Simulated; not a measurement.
Si4SO8: geometry relaxation (part 3 of 5)

Continued. System: Si4SO8 (slab, 13 atoms in the cell). Method: DFT PBE, scalar-relativistic, plane waves, PAW, spin-polarised; cutoff 420 eV, 6×6×1 k-mesh, Gaussian smearing of 0.05 eV, collinear spins. The structure derives from an entry of the Crystallography Open Database. The input holds or restrains some coordinates. It belongs to a series of runs on one base structure; here: S over the place (0/6, 0/6) of the surface cell, its height relaxed.

Geometry of the input (Å; fractional positions):
```
5.0267  0.0000  0.0000
-2.5134  4.4641  0.0000
0.0000  0.0000  25.7508
O  0.2311  0.6462  0.3301
Si 0.3170  0.6340  0.3906
O  0.4524  0.4049  0.3959
O  0.5736  0.9632  0.4108
O  0.0108  0.5215  0.4256
Si 0.6462  0.2925  0.4309
O  0.5523  0.2796  0.4931
Si 0.6179  0.2739  0.5534
O  0.7192  0.0226  0.5673
O  0.8869  0.5996  0.5751
O  0.3061  0.1860  0.5868
Si 0.9522  0.9292  0.5941
S  0.9522  0.9292  0.6780
```

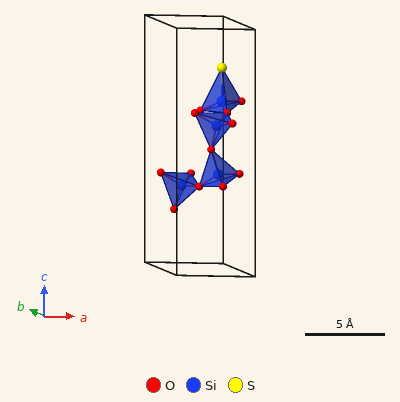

The geometry at step 1 of the log (polyhedral view of the cell of the calculation, with the vacuum cut short, seen slightly off an axis; polyhedra are completed across the faces of the cell).

## What the program printed, continued
```
SCF iter  41: F=-7992.940304 eV  HF=-7993.081875 eV  |F-HF|=1.42e-1  |Δ(HF+E_count)|=   2.34e-3  Δρ=1.93e-3 (↑6.80e-4 ↓1.93e-3)  dr2=1.09e-1  dr2_m=3.41e-3  M=2.000 μB ∫|m|=2.092 μB  β_m=0.84  ethr=2.91e-6  p=0.222 e·Å  D=6.95e-2 V/Å  ΔV_dip=-1.79 eV  dr2_dipole=4.23e-2  V_vac-E_F(+/−)=6.57/8.35 eV  ⟨swp⟩=2.8  Hψ=3932  notcnv=0  defer=275  recentre
SCF iter  42: F=-7993.060396 eV  HF=-7993.078974 eV  |F-HF|=1.86e-2  |Δ(HF+E_count)|=   2.90e-3  Δρ=8.65e-4 (↑5.66e-4 ↓8.65e-4)  dr2=1.69e-2  dr2_m=1.06e-3  M=2.000 μB ∫|m|=2.100 μB  β_m=0.27  ethr=2.91e-6  p=0.225 e·Å  D=7.04e-2 V/Å  ΔV_dip=-1.81 eV  dr2_dipole=5.72e-3  V_vac-E_F(+/−)=6.52/8.33 eV  ⟨swp⟩=3.1  Hψ=4515  notcnv=0  defer=275  recentre
SCF iter  43: F=-7993.071073 eV  HF=-7993.079190 eV  |F-HF|=8.12e-3  |Δ(HF+E_count)|=   2.16e-4  Δρ=1.26e-3 (↑4.34e-4 ↓1.26e-3)  dr2=1.08e-2  dr2_m=1.40e-3  M=2.000 μB ∫|m|=2.096 μB  β_m=0.10  ethr=2.91e-6  p=0.220 e·Å  D=6.88e-2 V/Å  ΔV_dip=-1.77 eV  dr2_dipole=2.11e-3  V_vac-E_F(+/−)=6.54/8.31 eV  ⟨swp⟩=2.5  Hψ=3520  notcnv=0  defer=275  recentre
SCF iter  44: F=-7993.075660 eV  HF=-7993.078937 eV  |F-HF|=3.28e-3  |Δ(HF+E_count)|=   2.53e-4  Δρ=1.48e-3 (↑5.00e-4 ↓1.48e-3)  dr2=8.84e-3  dr2_m=2.02e-3  M=2.000 μB ∫|m|=2.097 μB  β_m=0.24  ethr=2.91e-6  p=0.219 e·Å  D=6.86e-2 V/Å  ΔV_dip=-1.77 eV  dr2_dipole=6.37e-4  V_vac-E_F(+/−)=6.54/8.30 eV  ⟨swp⟩=2.0  Hψ=2878  notcnv=0  defer=274
SCF iter  45: F=-7993.072158 eV  HF=-7993.079239 eV  |F-HF|=7.08e-3  |Δ(HF+E_count)|=   3.03e-4  Δρ=1.19e-3 (↑4.12e-4 ↓1.19e-3)  dr2=9.54e-3  dr2_m=1.26e-3  M=2.000 μB ∫|m|=2.096 μB  β_m=0.82  ethr=2.91e-6  p=0.219 e·Å  D=6.87e-2 V/Å  ΔV_dip=-1.77 eV  dr2_dipole=1.82e-3  V_vac-E_F(+/−)=6.54/8.31 eV  ⟨swp⟩=1.6  Hψ=2291  notcnv=0  defer=274
SCF iter  46: F=-7993.071004 eV  HF=-7993.079385 eV  |F-HF|=8.38e-3  |Δ(HF+E_count)|=   1.45e-4  Δρ=5.41e-4 (↑2.26e-4 ↓5.41e-4)  dr2=6.98e-3  dr2_m=2.25e-4  M=2.000 μB ∫|m|=2.096 μB  β_m=0.98  ethr=2.91e-6  p=0.218 e·Å  D=6.84e-2 V/Å  ΔV_dip=-1.76 eV  dr2_dipole=2.55e-3  V_vac-E_F(+/−)=6.56/8.32 eV  ⟨swp⟩=2.0  Hψ=3209  notcnv=0  defer=274
SCF iter  47: F=-7993.074183 eV  HF=-7993.079482 eV  |F-HF|=5.30e-3  |Δ(HF+E_count)|=   9.77e-5  Δρ=4.02e-4 (↑1.20e-4 ↓4.02e-4)  dr2=4.18e-3  dr2_m=1.59e-4  M=2.000 μB ∫|m|=2.096 μB  β_m=0.99  ethr=2.91e-6  p=0.217 e·Å  D=6.78e-2 V/Å  ΔV_dip=-1.75 eV  dr2_dipole=1.64e-3  V_vac-E_F(+/−)=6.56/8.31 eV  ⟨swp⟩=2.1  Hψ=2684  notcnv=0  defer=274
SCF iter  48: F=-7993.070482 eV  HF=-7993.079653 eV  |F-HF|=9.17e-3  |Δ(HF+E_count)|=   1.70e-4  Δρ=5.23e-4 (↑1.39e-4 ↓5.23e-4)  dr2=7.03e-3  dr2_m=2.84e-4  M=2.000 μB ∫|m|=2.096 μB  β_m=0.46  ethr=2.91e-6  p=0.216 e·Å  D=6.75e-2 V/Å  ΔV_dip=-1.74 eV  dr2_dipole=2.88e-3  V_vac-E_F(+/−)=6.57/8.31 eV  ⟨swp⟩=2.3  Hψ=2824  notcnv=0  defer=274
SCF iter  49: F=-7993.064170 eV  HF=-7993.079513 eV  |F-HF|=1.53e-2  |Δ(HF+E_count)|=   1.39e-4  Δρ=6.93e-4 (↑1.19e-4 ↓6.93e-4)  dr2=1.15e-2  dr2_m=7.54e-4  M=2.000 μB ∫|m|=2.101 μB  β_m=0.95  ethr=2.91e-6  p=0.219 e·Å  D=6.84e-2 V/Å  ΔV_dip=-1.76 eV  dr2_dipole=5.09e-3  V_vac-E_F(+/−)=6.55/8.31 eV  ⟨swp⟩=2.0  Hψ=2360  notcnv=0  defer=274  recentre
SCF iter  50: F=-7993.079025 eV  HF=-7993.079448 eV  |F-HF|=4.22e-4  |Δ(HF+E_count)|=   6.54e-5  Δρ=2.18e-4 (↑1.03e-4 ↓2.18e-4)  dr2=5.27e-4  dr2_m=6.17e-5  M=2.000 μB ∫|m|=2.097 μB  β_m=0.54  ethr=2.91e-6  p=0.217 e·Å  D=6.79e-2 V/Å  ΔV_dip=-1.75 eV  dr2_dipole=1.61e-4  V_vac-E_F(+/−)=6.56/8.31 eV  ⟨swp⟩=2.0  Hψ=2770  notcnv=0  defer=274
SCF iter  51: F=-7993.079489 eV  HF=-7993.079625 eV  |F-HF|=1.36e-4  |Δ(HF+E_count)|=   1.77e-4  Δρ=2.22e-4 (↑1.03e-4 ↓2.22e-4)  dr2=2.71e-4  dr2_m=8.24e-5  M=2.000 μB ∫|m|=2.098 μB  β_m=0.07  ethr=7.53e-7  p=0.217 e·Å  D=6.79e-2 V/Å  ΔV_dip=-1.75 eV  dr2_dipole=5.05e-5  V_vac-E_F(+/−)=6.56/8.31 eV  ⟨swp⟩=2.0  Hψ=2828  notcnv=0  defer=273
SCF iter  52: F=-7993.079723 eV  HF=-7993.079626 eV  |F-HF|=9.63e-5  |Δ(HF+E_count)|=   1.33e-6  Δρ=1.84e-4 (↑6.82e-5 ↓1.84e-4)  dr2=6.31e-5  dr2_m=6.42e-5  M=2.000 μB ∫|m|=2.098 μB  β_m=0.06  ethr=3.87e-7  p=0.217 e·Å  D=6.79e-2 V/Å  ΔV_dip=-1.75 eV  dr2_dipole=1.98e-6  V_vac-E_F(+/−)=6.56/8.31 eV  ⟨swp⟩=2.0  Hψ=2684  notcnv=0  defer=273
SCF iter  53: F=-7993.079787 eV  HF=-7993.079754 eV  |F-HF|=3.26e-5  |Δ(HF+E_count)|=   1.28e-4  Δρ=1.66e-4 (↑5.47e-5 ↓1.66e-4)  dr2=6.28e-5  dr2_m=4.75e-5  M=2.000 μB ∫|m|=2.098 μB  β_m=0.15  ethr=9.02e-8  p=0.217 e·Å  D=6.78e-2 V/Å  ΔV_dip=-1.75 eV  dr2_dipole=3.54e-6  V_vac-E_F(+/−)=6.56/8.31 eV  ⟨swp⟩=2.5  Hψ=2963  notcnv=0  defer=273
SCF iter  54: F=-7993.078856 eV  HF=-7993.080000 eV  |F-HF|=1.14e-3  |Δ(HF+E_count)|=   2.46e-4  Δρ=1.93e-4 (↑5.06e-5 ↓1.93e-4)  dr2=8.78e-4  dr2_m=5.84e-5  M=2.000 μB ∫|m|=2.099 μB  β_m=0.36  ethr=8.97e-8  p=0.216 e·Å  D=6.76e-2 V/Å  ΔV_dip=-1.74 eV  dr2_dipole=3.92e-4  V_vac-E_F(+/−)=6.56/8.30 eV  ⟨swp⟩=3.4  Hψ=3843  notcnv=0  defer=273  recentre
SCF iter  55: F=-7993.079489 eV  HF=-7993.079816 eV  |F-HF|=3.28e-4  |Δ(HF+E_count)|=   1.84e-4  Δρ=1.85e-4 (↑3.60e-5 ↓1.85e-4)  dr2=3.06e-4  dr2_m=6.11e-5  M=2.000 μB ∫|m|=2.098 μB  β_m=0.36  ethr=8.97e-8  p=0.216 e·Å  D=6.77e-2 V/Å  ΔV_dip=-1.74 eV  dr2_dipole=1.29e-4  V_vac-E_F(+/−)=6.56/8.31 eV  ⟨swp⟩=3.0  Hψ=3749  notcnv=0  defer=273  recentre
SCF iter  56: F=-7993.079741 eV  HF=-7993.079847 eV  |F-HF|=1.06e-4  |Δ(HF+E_count)|=   3.01e-5  Δρ=1.60e-4 (↑4.19e-5 ↓1.60e-4)  dr2=1.37e-4  dr2_m=4.65e-5  M=2.000 μB ∫|m|=2.098 μB  β_m=0.20  ethr=8.97e-8  p=0.216 e·Å  D=6.78e-2 V/Å  ΔV_dip=-1.74 eV  dr2_dipole=5.12e-5  V_vac-E_F(+/−)=6.56/8.31 eV  ⟨swp⟩=2.0  Hψ=2815  notcnv=0  defer=273
SCF iter  57: F=-7993.079755 eV  HF=-7993.079977 eV  |F-HF|=2.22e-4  |Δ(HF+E_count)|=   1.31e-4  Δρ=1.32e-4 (↑3.49e-5 ↓1.32e-4)  dr2=1.98e-4  dr2_m=3.18e-5  M=2.000 μB ∫|m|=2.098 μB  β_m=0.51  ethr=8.97e-8  p=0.216 e·Å  D=6.77e-2 V/Å  ΔV_dip=-1.74 eV  dr2_dipole=8.65e-5  V_vac-E_F(+/−)=6.56/8.30 eV  ⟨swp⟩=3.0  Hψ=3511  notcnv=0  defer=273
SCF iter  58: F=-7993.079761 eV  HF=-7993.080116 eV  |F-HF|=3.55e-4  |Δ(HF+E_count)|=   1.39e-4  Δρ=9.14e-5 (↑3.05e-5 ↓9.14e-5)  dr2=2.74e-4  dr2_m=1.39e-5  M=2.000 μB ∫|m|=2.098 μB  β_m=0.74  ethr=8.97e-8  p=0.215 e·Å  D=6.74e-2 V/Å  ΔV_dip=-1.74 eV  dr2_dipole=1.28e-4  V_vac-E_F(+/−)=6.56/8.30 eV  ⟨swp⟩=3.5  Hψ=3764  notcnv=0  defer=273
SCF iter  59: F=-7993.076650 eV  HF=-7993.080140 eV  |F-HF|=3.49e-3  |Δ(HF+E_count)|=   2.36e-5  Δρ=3.01e-4 (↑3.34e-5 ↓3.01e-4)  dr2=2.62e-3  dr2_m=1.04e-4  M=2.000 μB ∫|m|=2.097 μB  β_m=0.74  ethr=8.97e-8  p=0.215 e·Å  D=6.73e-2 V/Å  ΔV_dip=-1.73 eV  dr2_dipole=1.11e-3  V_vac-E_F(+/−)=6.57/8.30 eV  ⟨swp⟩=2.0  Hψ=3045  notcnv=0  defer=273  recentre
SCF iter  60: F=-7993.076472 eV  HF=-7993.080152 eV  |F-HF|=3.68e-3  |Δ(HF+E_count)|=   1.20e-5  Δρ=3.09e-4 (↑3.51e-5 ↓3.09e-4)  dr2=2.76e-3  dr2_m=1.08e-4  M=2.000 μB ∫|m|=2.097 μB  β_m=0.74  ethr=8.97e-8  p=0.215 e·Å  D=6.73e-2 V/Å  ΔV_dip=-1.73 eV  dr2_dipole=1.17e-3  V_vac-E_F(+/−)=6.57/8.30 eV  ⟨swp⟩=1.6  Hψ=2293  notcnv=0  defer=273  recentre
SCF iter  61: F=-7993.078603 eV  HF=-7993.080118 eV  |F-HF|=1.51e-3  |Δ(HF+E_count)|=   3.36e-5  Δρ=2.04e-4 (↑3.95e-5 ↓2.04e-4)  dr2=1.18e-3  dr2_m=3.82e-5  M=2.000 μB ∫|m|=2.097 μB  β_m=0.49  ethr=8.97e-8  p=0.215 e·Å  D=6.73e-2 V/Å  ΔV_dip=-1.73 eV  dr2_dipole=4.84e-4  V_vac-E_F(+/−)=6.57/8.30 eV  ⟨swp⟩=1.7  Hψ=2254  notcnv=0  defer=273  recentre
SCF iter  62: F=-7993.080090 eV  HF=-7993.080121 eV  |F-HF|=3.10e-5  |Δ(HF+E_count)|=   2.70e-6  Δρ=7.36e-5 (↑2.53e-5 ↓7.36e-5)  dr2=5.73e-5  dr2_m=5.29e-6  M=2.000 μB ∫|m|=2.098 μB  β_m=0.70  ethr=8.97e-8  p=0.215 e·Å  D=6.74e-2 V/Å  ΔV_dip=-1.73 eV  dr2_dipole=9.66e-6  V_vac-E_F(+/−)=6.56/8.30 eV  ⟨swp⟩=2.0  Hψ=2723  notcnv=0  defer=273
SCF iter  63: F=-7993.079649 eV  HF=-7993.080130 eV  |F-HF|=4.81e-4  |Δ(HF+E_count)|=   8.91e-6  Δρ=1.33e-4 (↑2.89e-5 ↓1.33e-4)  dr2=3.97e-4  dr2_m=1.75e-5  M=2.000 μB ∫|m|=2.097 μB  β_m=0.39  ethr=8.19e-8  p=0.215 e·Å  D=6.73e-2 V/Å  ΔV_dip=-1.73 eV  dr2_dipole=1.48e-4  V_vac-E_F(+/−)=6.57/8.30 eV  ⟨swp⟩=2.0  Hψ=2797  notcnv=0  defer=273  recentre
SCF iter  64: F=-7993.079935 eV  HF=-7993.080133 eV  |F-HF|=1.98e-4  |Δ(HF+E_count)|=   3.44e-6  Δρ=9.98e-5 (↑2.00e-5 ↓9.98e-5)  dr2=1.74e-4  dr2_m=1.25e-5  M=2.000 μB ∫|m|=2.098 μB  β_m=0.24  ethr=8.19e-8  p=0.215 e·Å  D=6.73e-2 V/Å  ΔV_dip=-1.73 eV  dr2_dipole=6.02e-5  V_vac-E_F(+/−)=6.57/8.30 eV  ⟨swp⟩=1.5  Hψ=1706  notcnv=0  defer=273  recentre
SCF iter  65: F=-7993.080008 eV  HF=-7993.080131 eV  |F-HF|=1.22e-4  |Δ(HF+E_count)|=   2.24e-6  Δρ=8.74e-5 (↑1.84e-5 ↓8.74e-5)  dr2=1.16e-4  dr2_m=9.72e-6  M=2.000 μB ∫|m|=2.098 μB  β_m=0.48  ethr=8.19e-8  p=0.215 e·Å  D=6.73e-2 V/Å  ΔV_dip=-1.73 eV  dr2_dipole=3.84e-5  V_vac-E_F(+/−)=6.57/8.30 eV  ⟨swp⟩=1.0  Hψ=1690  notcnv=0  defer=273
SCF iter  66: F=-7993.079411 eV  HF=-7993.080136 eV  |F-HF|=7.26e-4  |Δ(HF+E_count)|=   5.45e-6  Δρ=1.48e-4 (↑1.60e-5 ↓1.48e-4)  dr2=5.61e-4  dr2_m=2.61e-5  M=2.000 μB ∫|m|=2.097 μB  β_m=0.94  ethr=8.19e-8  p=0.215 e·Å  D=6.72e-2 V/Å  ΔV_dip=-1.73 eV  dr2_dipole=2.37e-4  V_vac-E_F(+/−)=6.57/8.30 eV  ⟨swp⟩=2.0  Hψ=2786  notcnv=0  defer=273  recentre
SCF iter  67: F=-7993.078379 eV  HF=-7993.080151 eV  |F-HF|=1.77e-3  |Δ(HF+E_count)|=   1.44e-5  Δρ=2.21e-4 (↑4.04e-5 ↓2.21e-4)  dr2=1.35e-3  dr2_m=5.40e-5  M=2.000 μB ∫|m|=2.097 μB  β_m=0.94  ethr=8.19e-8  p=0.215 e·Å  D=6.73e-2 V/Å  ΔV_dip=-1.73 eV  dr2_dipole=5.52e-4  V_vac-E_F(+/−)=6.57/8.30 eV  ⟨swp⟩=2.0  Hψ=2817  notcnv=0  defer=273  recentre
SCF iter  68: F=—  HF=-7993.080157 eV  |F-HF|=—  |Δ(HF+E_count)|=   5.89e-6  Δρ=2.73e-4 (↑3.34e-5 ↓2.73e-4)  dr2=2.36e-3  dr2_m=8.00e-5  M=2.000 μB ∫|m|=2.097 μB  β_m=0.97  ethr=8.19e-8  p=0.215 e·Å  D=6.72e-2 V/Å  ΔV_dip=-1.73 eV  dr2_dipole=1.02e-3  V_vac-E_F(+/−)=6.57/8.30 eV  ⟨swp⟩=2.0  Hψ=2834  notcnv=0  defer=273
SCF iter  69: F=—  HF=-7993.080061 eV  |F-HF|=—  |Δ(HF+E_count)|=   9.54e-5  Δρ=2.76e-4 (↑8.61e-5 ↓2.76e-4)  dr2=2.87e-3  dr2_m=5.01e-5  M=2.000 μB ∫|m|=2.097 μB  β_m=0.98  ethr=8.19e-8  p=0.215 e·Å  D=6.75e-2 V/Å  ΔV_dip=-1.74 eV  dr2_dipole=1.22e-3  V_vac-E_F(+/−)=6.57/8.30 eV  ⟨swp⟩=2.1  Hψ=2903  notcnv=0  defer=273
SCF iter  70: F=—  HF=-7993.080140 eV  |F-HF|=—  |Δ(HF+E_count)|=   7.89e-5  Δρ=1.30e-4 (↑3.28e-5 ↓1.30e-4)  dr2=5.00e-4  dr2_m=1.53e-5  M=2.000 μB ∫|m|=2.097 μB  β_m=0.94  ethr=8.19e-8  p=0.215 e·Å  D=6.73e-2 V/Å  ΔV_dip=-1.73 eV  dr2_dipole=2.05e-4  V_vac-E_F(+/−)=6.57/8.30 eV  ⟨swp⟩=2.0  Hψ=2949  notcnv=0  defer=273
iter 71 did not close the SCF: its close was put off until two iterations running show no level that it waits for move by more than its bar (scf_convergence_deferred on its scf_iter line)
SCF iter  71: F=-7993.080135 eV  HF=-7993.080139 eV  |F-HF|=4.39e-6  |Δ(HF+E_count)|=   6.56e-7  Δρ=1.61e-5 (↑1.22e-5 ↓1.61e-5)  dr2=6.87e-6  dr2_m=1.19e-7  M=2.000 μB ∫|m|=2.098 μB  β_m=0.82  ethr=1.43e-8  p=0.215 e·Å  D=6.73e-2 V/Å  ΔV_dip=-1.73 eV  dr2_dipole=1.64e-6  V_vac-E_F(+/−)=6.56/8.30 eV  ⟨swp⟩=27.0  Hψ=23865  notcnv=0
SCF iter  72: F=-7993.080142 eV  HF=-7993.080141 eV  |F-HF|=3.53e-7  |Δ(HF+E_count)|=   1.92e-6  Δρ=6.21e-6 (↑5.77e-6 ↓6.21e-6)  dr2=7.04e-7  dr2_m=2.15e-8  M=2.000 μB ∫|m|=2.098 μB  ethr=9.81e-9  p=0.215 e·Å  D=6.73e-2 V/Å  ΔV_dip=-1.73 eV  dr2_dipole=3.15e-8  V_vac-E_F(+/−)=6.56/8.30 eV  ⟨swp⟩=14.8  Hψ=16909  notcnv=0
at 11 of the mixer's solves, the last at iteration 66, it left a direction of its history that read negative out of its fit and stepped the other way along it
SCF 1 converged in 72 iterations: F = -7993.080142 eV  dr2 = 7.04e-7
  greatest PAW one-centre occupation: 0.883 electrons in one spin orbital (limit 2), on the O atom at site 0 (counted from 0), in its partial waves of l = 0
relax step   1: F+E_penalty+E_count = -7993.08014163 eV  Δ(F+E_penalty+E_count) = +0.000e0 eV  max|allowed force component| = 2.422e-1 eV/Å  Δτ_max = 0.0000 Å  (72 SCF iters, dr2 threshold 1.00e-5 eV, accepted)
Initial density: handed on by an earlier stage of this run
Starting moments: Σ|m| = 2 μB on 1 of 13 sites; this step starts from the density that it was given
Initial wavefunctions: those handed on with the density
iter 1 solved again at ethr=1.30e-5 eV; its pass at ethr=3.10e-3 eV (dr2=9.13e-3 eV) is discarded
```

Timing: the PBE relaxation behind this (13 atoms in its input) took 7.9 min on 2 threads of Arm Neoverse V2, with a peak memory of 1.3 GiB. Command: `dft run input.yaml --threads 2 --pin off --max-ram 5120MiB --backend cpu --events-out ev --progress --plain --runs-dir out`. The host was shared, and the program was a development build.
